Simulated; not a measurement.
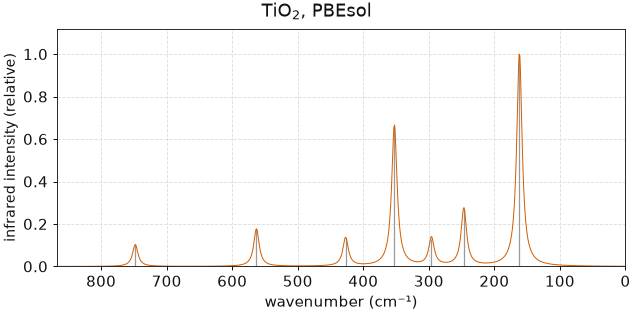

Figure. Infrared spectrum of the zone-centre phonons for TiO₂, space group I4/m (No. 87). Lines are broadened by Lorentzians of 9.9 cm⁻¹ full width; the spectrum is scaled to its strongest line. These are zero-field (TO) frequencies; inactive modes don't show.

The strongest infrared line is at 161.7 cm⁻¹, followed by 352.5 (66 % of it), 246.5 (27 % of it) and 563.0 (18 % of it).

Calculation: perturbation theory at the zone centre of a relaxed insulator, optical modes (intensities summed over a level), dielectric tensors and Born charges, a negative frequency is imaginary, spin-unpolarised plane waves. Level: PBEsol.

periodic directions 3; potentials PAW; wave cutoff 420 eV; k mesh 8×8×8.

Structure:
```
CELL_PARAMETERS angstrom
-5.08441 5.08441 1.47279
5.08441 -5.08441 1.47279
5.08441 5.08441 -1.47279
ATOMIC_POSITIONS crystal
Ti 0.35717 0.17419 0.53136
Ti 0.82581 0.35717 0.18298
Ti 0.17419 0.64283 0.81702
Ti 0.64283 0.82581 0.46864
O 0.16387 0.45853 0.62240
O 0.54147 0.16387 0.70535
O 0.45853 0.83613 0.29465
O 0.83613 0.54147 0.37760
O 0.84377 0.79145 0.63522
O 0.20855 0.84377 0.05232
O 0.15623 0.20855 0.36478
O 0.79145 0.15623 0.94768
```

Note: empty bands loosely converged; reference bands not vouched for.

The PBEsol phonon run behind this took 6.6 min of wall time on one NVIDIA H100 GPU, with 2 threads of AMD EPYC 7R13 (Zen 3). The host was shared with other jobs. The program was a development build.
